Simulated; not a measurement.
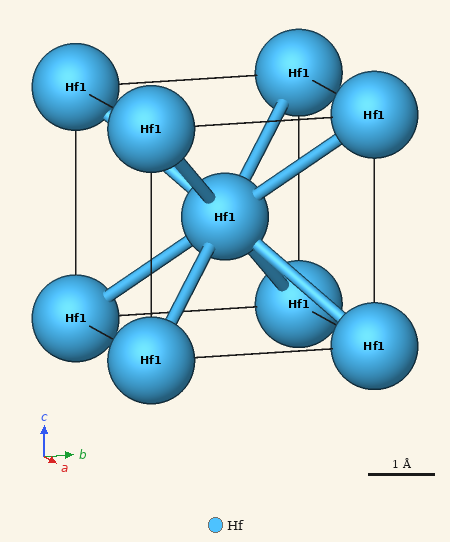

The structure (ball-and-stick view of the cell 2 times as large as that of the calculation, set on its symmetry axes, seen slightly off an axis; atoms are numbered from 1 in the order of the input).

## Run report: Hf, single-point calculation

Hf (Im-3m, 1 atom in the cell), computed with DFT, PBEsol, all-electron LAPW, scalar-relativistic, spin-polarised.

The structure derives from an entry of the Crystallography Open Database. It belongs to a series of runs on one base structure; here: total moment held at 0.6 μB, LAPW. Figures and captions count atoms from 1; the log counts them from 0 in places.

## Input file
```yaml
crystal:
  lattice:
    - [-1.805, 1.805, 1.805]
    - [1.805, -1.805, 1.805]
    - [1.805, 1.805, -1.805]
  atoms:
    - { symbol: Hf, position: [0.0, 0.0, 0.0], spin: 0.6 }
magnetization:
  spin_polarized: true
  initial_magnetization: 0.6
  spin_locking: { lock_magnetization: hard }
kpoints:
  mp_grid: { grid: [13, 13, 13] }
scf:
  occupations: { method: fermi_dirac, width: 0.05 }
  lower_state_search: "off"
hamiltonian:
  xc: pbesol
  pseudopotentials: { kind: all_electron, lapw: { basis_error: 0.001 } }
output:
  forces: true
  stress: true
  eigenvalues: false
```

Command:
```bash
dft run input.yaml --threads 1 --pin off --max-ram 3072MiB --backend cpu --events-out ev --progress --plain --runs-dir out
```

## What the program printed
```
settings of this run that can trade accuracy for cost: output.eigenvalues: false. Do not mix this run's numbers with those of runs without the same settings; the input reference describes each key
LAPW: plane waves up to 7.483 Å⁻¹, error target 1.0e-3 eV per atom; small_component_spin mean_spin; Hf in spheres of 1.563 Å, 36 of its electrons in bands, Dirac shells [] (how accurate: hamiltonian.pseudopotentials.lapw.basis_error, Limitations)
Engine: dft, aarch64-unknown-linux-gnu
Pseudopotentials: kind: all_electron
Pseudopotential: Hf, LAPW, valence charge 36, lapw/all_electron/scalar/gaussian/Hf, Koelling and Harmon's equation, gaussian nucleus
Functional definition: PBEsol
  exchange = pbesol_x
  correlation = pbesol_c
Crystal: 1 atoms, lattice volume = 23.523 Å³
Basis set: ecut = 213.3244462932382 eV, 177 PW (Γ), exchange–correlation at level 2
Bands: 23, of which v1, the nominal top of the filled ones, is band 18 counted from 1 (17 counted from 0)
Symmetry: 48 space group operations
Space group: Im-3m (ITA 229), of the structure as read, at distance tolerance 2.9e-5 Å
Magnetic group: BNS 229.140 (UNI 1642), of the structure as read, at distance tolerance 2.9e-5 Å
k-points: 84 of 2197
Non-local potential: Hf, projectors of the file, none
Initial density: superposition of atomic densities (chi_scale 0.1, normalization cell)
Starting moments: Σ|m| = 0.6 μB on 1 of 1 site
Initial wavefunctions: plane waves of lowest kinetic energy (no species holds an atomic orbital)
Functional: x = pbesol(κ = 0.804, μ = 0.12345679012345678), c = pbesol(β = 0.046)
iter 1 solved again at ethr=2.33e-4 eV; its pass at ethr=1.00e-1 eV (dr2=8.37e-2 eV) is discarded
SCF iter   1: F=—  HF=-410126.795720 eV  |F-HF|=—  |Δ(HF+E_count)|=         —  Δρ=1.21e-2 (↑1.21e-2 ↓7.98e-3)  dr2=8.41e-2  dr2_m=1.42e-3  M=0.600 μB ∫|m|=0.603 μB  β_m=0.30  ethr=2.33e-4  ⟨swp⟩=2.9  Hψ=24380  notcnv=0
preconditioner: auto → Kerker (q_TF=auto, 2.929 Å⁻¹)  [metal: Δε(μ)=0.025 eV  Ē_g=18.943 eV  σ=0.050 eV  W_gap=0.12  n_scr=12 (ndim 8)  ℏωp=37.5 eV  f_vac=0.000  D(μ)=2.07/eV (n_scr^D=18)]
spin=Collinear: Kerker preconditioning applied to the charge; magnetization (m = ρ↑ − ρ↓) channel mixes plain (no charge-response kernel on spin).
SCF iter   2: F=—  HF=-410126.711867 eV  |F-HF|=—  |Δ(HF+E_count)|=   8.39e-2  Δρ=8.68e-3 (↑8.68e-3 ↓5.87e-3)  dr2=4.73e-2  dr2_m=6.98e-4  M=0.600 μB ∫|m|=0.603 μB  β_m=0.42  ethr=2.33e-4  ⟨swp⟩=2.0  Hψ=11741  notcnv=0
SCF iter   3: F=—  HF=-410126.686932 eV  |F-HF|=—  |Δ(HF+E_count)|=   2.49e-2  Δρ=4.71e-3 (↑4.71e-3 ↓3.60e-3)  dr2=1.80e-2  dr2_m=1.39e-4  M=0.600 μB ∫|m|=0.602 μB  β_m=0.44  ethr=1.31e-4  ⟨swp⟩=2.0  Hψ=11565  notcnv=0
SCF iter   4: F=—  HF=-410126.682146 eV  |F-HF|=—  |Δ(HF+E_count)|=   4.79e-3  Δρ=2.34e-3 (↑2.34e-3 ↓2.17e-3)  dr2=6.28e-3  dr2_m=1.23e-5  M=0.600 μB ∫|m|=0.602 μB  β_m=0.72  ethr=5.01e-5  ⟨swp⟩=2.0  Hψ=11048  notcnv=0
iter 5 solved again at ethr=1.70e-6 eV; its pass at ethr=1.74e-5 eV (dr2=6.14e-4 eV) is discarded
SCF iter   5: F=—  HF=-410126.682733 eV  |F-HF|=—  |Δ(HF+E_count)|=   5.87e-4  Δρ=7.11e-4 (↑6.34e-4 ↓7.11e-4)  dr2=6.13e-4  dr2_m=1.36e-6  M=0.600 μB ∫|m|=0.602 μB  β_m=0.86  ethr=1.70e-6  ⟨swp⟩=2.0  Hψ=18901  notcnv=0
SCF iter   6: F=—  HF=-410126.682792 eV  |F-HF|=—  |Δ(HF+E_count)|=   5.83e-5  Δρ=1.68e-4 (↑1.68e-4 ↓1.61e-4)  dr2=2.04e-5  dr2_m=1.65e-7  M=0.600 μB ∫|m|=0.602 μB  β_m=0.93  ethr=1.70e-6  ⟨swp⟩=2.0  Hψ=11353  notcnv=0
SCF iter   7: F=—  HF=-410126.682792 eV  |F-HF|=—  |Δ(HF+E_count)|=   3.77e-7  Δρ=3.94e-5 (↑3.69e-5 ↓3.94e-5)  dr2=1.08e-6  dr2_m=2.55e-9  M=0.600 μB ∫|m|=0.602 μB  β_m=0.97  ethr=5.67e-8  ⟨swp⟩=2.0  Hψ=11354  notcnv=0
iter 8 did not close the SCF: its close was put off for a magnetic moment that had not settled (scf_convergence_deferred on its scf_iter line)
SCF iter   8: F=-410126.682792 eV  HF=-410126.682792 eV  |F-HF|=2.33e-9  |Δ(HF+E_count)|=   7.57e-9  Δρ=6.27e-6 (↑5.78e-6 ↓6.27e-6)  dr2=2.26e-8  dr2_m=5.26e-10  M=0.600 μB ∫|m|=0.602 μB  β_m=0.98  ethr=3.01e-9  ⟨swp⟩=2.0  Hψ=11354  notcnv=0
SCF iter   9: F=-410126.682792 eV  HF=-410126.682792 eV  |F-HF|=1.75e-10  |Δ(HF+E_count)|=   2.74e-9  Δρ=1.38e-6 (↑1.14e-6 ↓1.38e-6)  dr2=9.22e-10  dr2_m=1.54e-11  M=0.600 μB ∫|m|=0.602 μB  ethr=6.27e-11  ⟨swp⟩=2.2  Hψ=11391  notcnv=0
SCF 1 converged in 9 iterations: F = -410126.682792 eV  dr2 = 9.22e-10
```

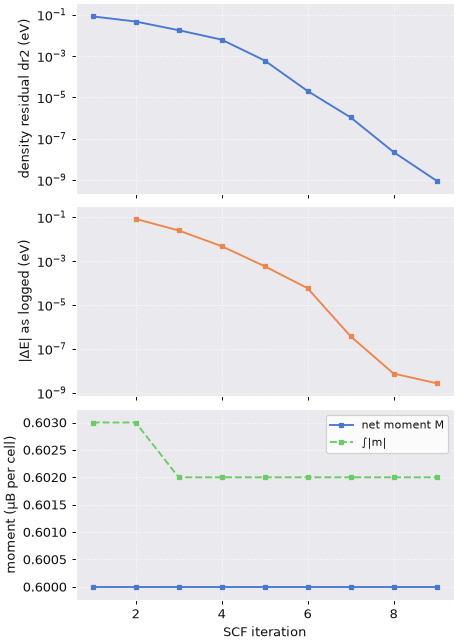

Convergence of the self-consistent field: density residual dr2, size of the energy change and magnetic moment against the SCF iteration. The residual falls at every step. The net moment stays at 0.6 μB per cell.

```
SCF converged after 9 iterations
Stability checked in part: among states of this total moment the steps that led to this state did not find it unstable. No probe was made; neither looks for a lower state of another moment (fixed_total_moment; see scf.lower_state_search)
Magnetization: 0.6000 μB (18.3000 up, 17.7000 down)
Absolute magnetization: 0.6019 μB (∫|ρ↑−ρ↓|)
Spin contamination: 0.0002 ħ² per cell (⟨S²⟩ above its minimum at these occupations)
Per-site moments (μB) at R_I (Å): [(0.4475846659567537, 1.5631758305377688)]
Free energy (F): -410126.682792 eV
Harris-Foulkes:  -410126.682792 eV  (|F-HF|=1.75e-10)
Internal energy: -410126.665307 eV  (E = F + TS)
E sigma→0 (E₀):  -410126.674050 eV
Entropy (-TS):   -0.017485 eV (-17.485 meV/atom)
Fermi energy:    18.651665 (↑ 18.722784, ↓ 18.580547) eV
--- Per-component energies (eV) ---
  E_band       = -1812.062384
  E_kinetic    = 456298.335683
  E_xc         = -8289.925139
  E_electrostatic = -858135.075851  (all electrons and nuclei)
  E_smearing   = -0.017485  (= −TS)
  E_closure    = 0.000000  (closes the sum)
  E_atoms      = -410119.037880  (free atoms, spherical and without spin; not in F)
  Σ components = -410126.682792   (vs F -410126.682792, Δ=0.00e0)
  Basis errors (estimates in eV, not in F): energy 2.4e-4 per atom: plane waves 2.2e-4 (1.2e-4 summed), levels above the bands 5.3e-68, relativity 3.9e-8, radial functions 1.6e-5, core shells 1.9e-7; eigenvalues (radial functions only) 2.2e-6; not estimated: angular momenta, meshes, grids; target (lapw.basis_error) 1.0e-3; muffin-tin radii Hf 1.563 Å
--- Forces (eV/Å), atoms counted from 1 ---
  atom   1  Hf     0.00000000    -0.00000000     0.00000000
  max |Σ_I F_I| component: 3.65e-32 eV/Å
--- Stress (GPa, compression-positive) ---
       -8.326961       0.000000      -0.000000
        0.000000      -8.326961       0.000000
       -0.000000       0.000000      -8.326961
  P = ⅓ Tr σ = -8.3270 GPa (-83.270 kbar)
settings of this run that can trade accuracy for cost: output.eigenvalues: false. Do not mix this run's numbers with those of runs without the same settings; the input reference describes each key
```

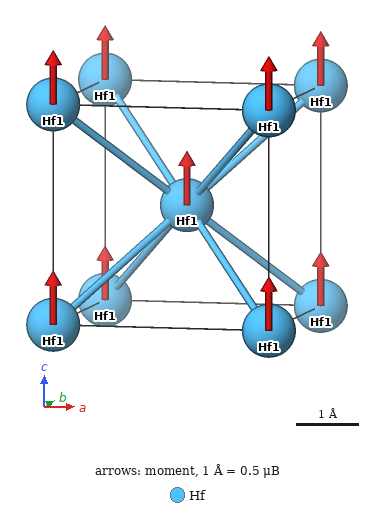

Magnetic moments of the sites as red arrows (ball-and-stick view of the cell 2 times as large as that of the calculation, set on its symmetry axes, seen slightly off an axis; atoms are numbered from 1 in the order of the input); small moments hardly show. The run is collinear, so the axis drawn is arbitrary. Site moments: Hf1 (0.45 μB). They are counted near the atoms and needn't add up to the moment of the cell.

## Results in brief

| quantity | value |
| --- | --- |
| outcome | converged |
| space group (tolerance 0.01 Å) | Im-3m (229) |
| electrons in bands | 36 |
| free energy | −410126.6828 eV |
| Fermi energy | 18.652 eV |
| net moment of the cell | 0.60 μB |
| integrated absolute moment | 0.60 μB |
| pressure | −8.33 GPa |
| largest force (length of the vector) | under 0.001 eV/Å |
| hardware | 1 thread of Arm Neoverse V1, 24 GiB of memory available, shared host |
| wall time | 23 s |
| peak memory | 0.36 GiB |

## Remarks

Spin–orbit coupling is left out, which matters for Hf. The cell is under a tension of 8.3 GPa at this level, so it is not at its volume of zero pressure.
